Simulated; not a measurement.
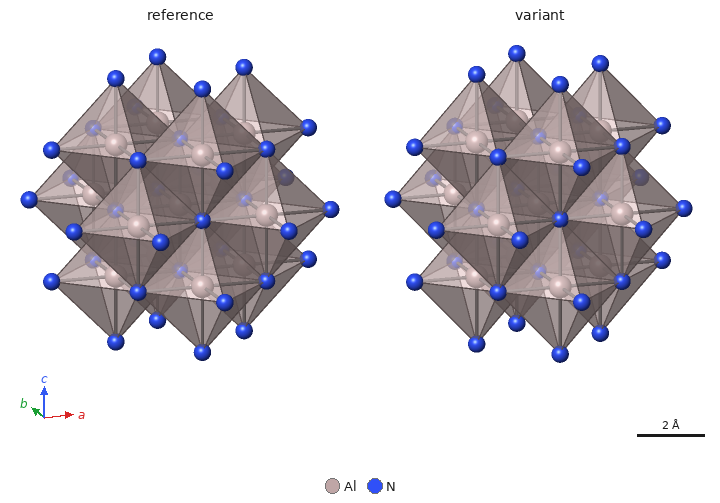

Left: a symmetric starting cell of AlN. Right: the same structure after one change, at the same scale. The picture is a polyhedral view of the conventional cell (4 times the calculation's cell), seen slightly off an axis. Lengths and directions refer to the drawn axes.

Level of theory: DFT PBEsol, scalar-relativistic, plane waves, PAW. Set-up: plane-wave cutoff 420 eV; k-point mesh 10 × 10 × 10; occupations gaussian; smearing width 0.02 eV; no spin polarisation.

Question: What distinguishes the right structure from the left one?

Answer: The cell is strained by +2.4 % along c and −3.6 % across it (volume −4.8 %), the atoms keeping their fractional coordinates. No relaxation follows. The starting cell wasn't computed here and needn't be at equilibrium, so the pressure needn't be due to the change alone.

Question: How do the computed properties respond?

Answer: Some distances before and after: Al–N 2.035 → 1.962 to 2.084 Å. The space group (tolerance 0.01 Å) goes from Fm-3m (No. 225) to I4/mmm (No. 139). The pressure is 10.6 GPa (not all of it need come from the change, since the unchanged cell can be under pressure at this level too). The principal stresses (compression positive) are −2.2 GPa along c and 17.0 GPa across it. All forces vanish by symmetry.

The PBEsol single point behind this (2 atoms in its input) took 3.5 s on one thread (processor not recorded). Launch command: `dft run input.yaml --threads 1 --pin off --max-ram 1331MiB --backend cpu --events-out ev --progress --plain --runs-dir out`. The program was a development build.
